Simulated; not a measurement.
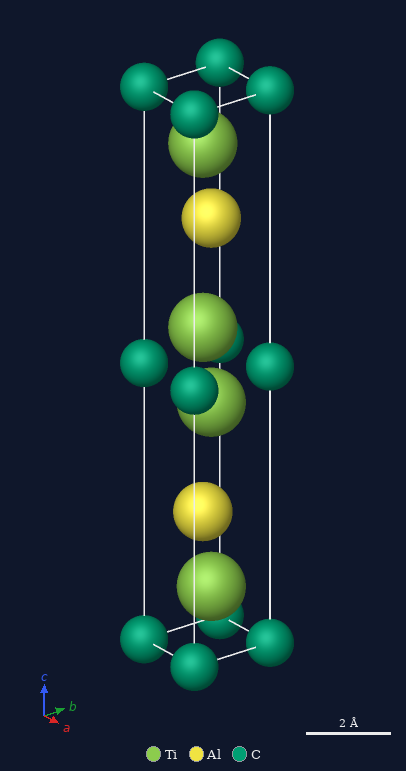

Structure drawing (spheres-only), viewed slightly off an axis. One conventional unit cell is framed, with atoms on its boundary repeated.

> What is the formula unit?

Ti2AlC. The cell holds 4 Ti, 2 Al, 2 C, counting shared atoms by their share.

> Which Bravais lattice does it have?

Primitive hexagonal.

> What space-group symmetry does the structure have?

P6_3/mmc (No. 194), with Ti on 4f, Al on 2d and C on 2a.

The model was built from a structure listed in the Materials Project. The geometry was optimised with the program, DFT PBEsol, scalar-relativistic, plane waves, PAW.

Time and hardware: the PBEsol cell relaxation behind this (8 atoms in its input) took 7.4 min of wall time on 2 threads of Arm Neoverse V2, with a peak memory of 1.1 GiB. The host was shared, and the program was a development build.
